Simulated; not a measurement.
BN

Input file:

```
crystal:
  lattice:
    - [2.5039917043, 0.0375598756, 0.0375598756]
    - [-1.2194680458, 2.149740489, 0.0137478686]
    - [0.099918, 0.099918, 6.6612]
  atoms:
    - { symbol: B, position: [0.3333333333, 0.6666666667, 0.25] }
    - { symbol: B, position: [0.6666666667, 0.3333333333, 0.75] }
    - { symbol: "N", position: [0.3333333333, 0.6666666667, 0.75] }
    - { symbol: "N", position: [0.6666666667, 0.3333333333, 0.25] }
kpoints:
  mp_grid: { grid: [11, 11, 4] }
scf:
  occupations: { method: fermi_dirac, width: 0.02 }
hamiltonian:
  xc: pbesol
  pseudopotentials: { kind: paw }
output:
  forces: true
  stress: true
  eigenvalues: true
  efg: { contact_densities: true }
  write_density: true
  write_potential: true
  elf: true
  volumetric_format: npy
```

Command:

```sh
dft run input.yaml --threads 1 --pin off --max-ram 6144MiB --backend cpu --events-out ev --progress --plain --runs-dir out
```

Below, planes, directions and counts refer to the conventional cell (a = 2.47 Å, b = 2.50 Å, c = 6.66 Å, α = 91.73°, β = 90.64°, γ = 118.70°).

Space group P-1; changed on purpose from its base cell (equal xy, yz and zx shear strains of +3 %, PAW files); not relaxed (largest force 0.4 eV/Å).

All numbers below come from an electronic-structure code, DFT, PBEsol, PAW with the program's default frozen-core files, scalar-relativistic.

The density is the valence pseudo-density of a PAW calculation; it isn't the true density close to the nuclei.

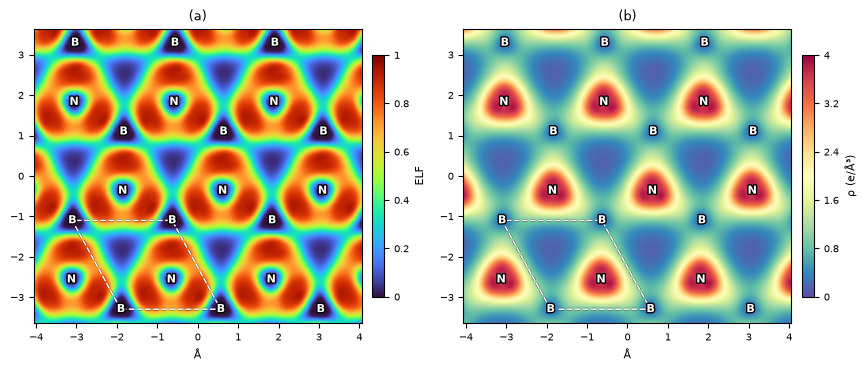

Figure 1. (a) ELF; (b) valence pseudo-density on the (001) plane of the conventional cell.

> What do the fields say about this system?

The plane passes through B and N nuclei. B–N (1.43 Å): the density is about 1.9 e/Å³ at the midpoint; the ELF peaks at about 0.95 between the atoms; a shared but strongly polarised pair. Between the atoms the lowest density in this plane is 0.14 e/Å³.

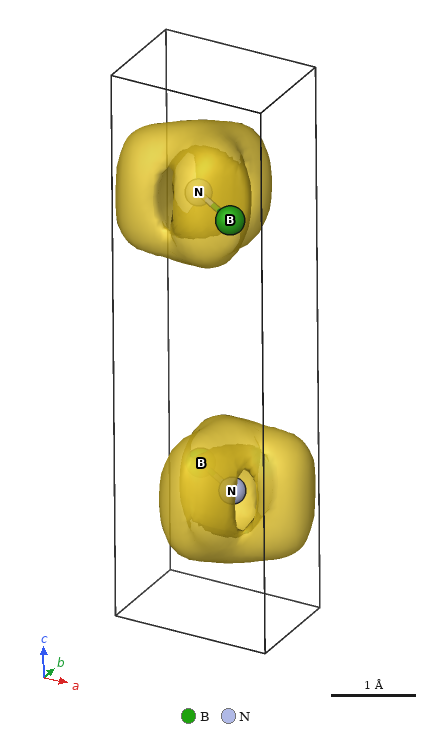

Figure 2. Isosurface of the ELF at 0.75 (yellow), seen slightly off an axis. Only the valence region is drawn (cores and ρ < 0.01 e/Å³ removed). Sticks mark near contacts.

> Where are the electrons localised?

The surface consists of two regions on N in which the atom's valence shell and bonds are merged, counted in one cell of 4 atoms. Regions shared between cells count once.

> Does the calculation make it a metal, or give it a gap?

It is gapped, with a Kohn–Sham gap of 4.1 eV at the computed k-points, an upper bound to the gap of this method.

Time and hardware: the run behind this (4 atoms in its input) took 6.6 s on one thread of Arm Neoverse V2, with a peak memory of 0.38 GiB. The host was shared with other jobs. The program was a development build.
